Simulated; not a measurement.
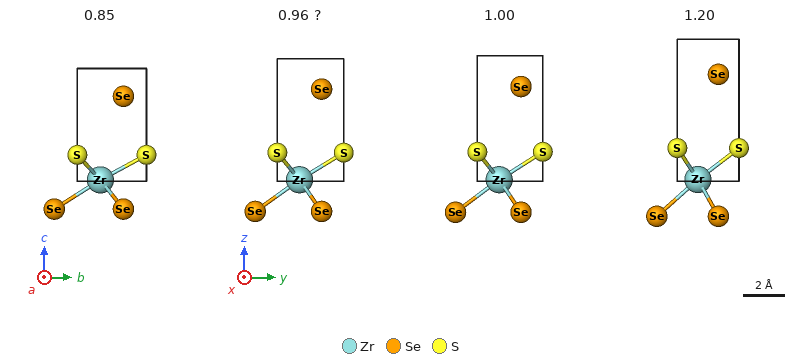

Solid ZrSeS (P3m1): the ratio of the cell's length along z to its lengths across, counted as 1 for the reference, is changed at fixed volume (a c/a path), with the atoms kept at their fractional coordinates. x, y and z are the Cartesian axes of the input. Style: ball-and-stick. Shown: the cell of the calculation, along the a axis.

Theory: DFT LDA, scalar-relativistic, plane waves, PAW. (plane-wave cutoff 420 eV; k-point mesh 12 × 12 × 6; occupations gaussian; smearing width 0.05 eV; no spin polarisation). Energies (free energies at the smearing named) are counted from the cell as listed in its source, which wasn't relaxed.

```
axial ratio over its reference value  energy change (meV/atom)
                                0.85                     100.3
                                0.92                      34.7
                                0.96                         ?
                                1.00                       0.0
                                1.05                      −0.7
                                1.10                      14.1
                                1.20                      83.2
```

Q: Estimate the missing energy from the other rows, and compare with the calculation.

A: A straight line between the two neighbours gives 17.4 meV/atom. A cubic through the four nearest rows (0.85, 0.92, 1.00, 1.05) gives, with Lagrange weights, (−0.0686)(100.3) + (0.5440)(34.7) + (0.6600)(0.0) + (−0.1354)(−0.7) = 12.1 meV/atom. The calculation gives 12.1 meV/atom, so the cubic is right to the digits shown and the straight line 5.3 meV/atom too high, as the curve bends upwards here.

The whole profile:

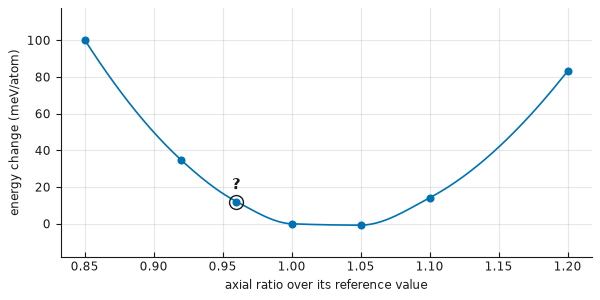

Timing: 7 of the runs behind this (LDA single point; inputs of 3 atoms) took 15 to 17 s of wall time each (median 16 s), on one thread (processor not recorded). The program was a development build.
